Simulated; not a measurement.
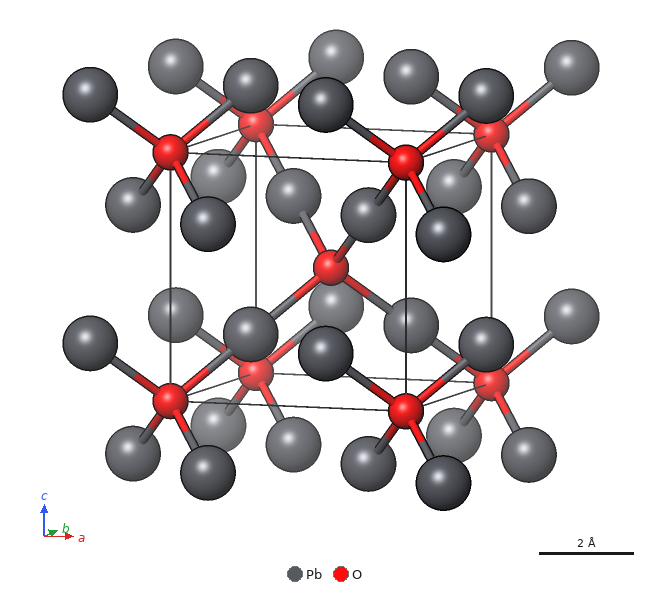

Drawn in the ball-and-stick manner and seen slightly off an axis. Thin lines show the conventional unit cell, with boundary atoms drawn in all their periodic places. Bonds that leave the box are completed with the atoms at their other ends.

The composition is Pb2O.

### Which prototype does it follow?

Cuprite (Cu₂O) type.

### What are the neighbours of O?

Four Pb in a tetrahedral arrangement at about 2.3 Å.

### What is the coordination of Pb?

Each Pb has two O in a linear arrangement at about 2.3 Å.

### Is the bonded network molecular, chain-like, layered or three-dimensional?

The bonds build a three-dimensional framework.

The structure comes from a structure as deposited in the Crystallography Open Database. Earlier steps of the study may have refined or changed the cell and positions. It went into a calculation with the program.

The run behind this (6 atoms in its input) took 12 s on one thread of Arm Neoverse V2, with a peak memory of 0.48 GiB. The host was shared, so the time is rough. The program was a development build.
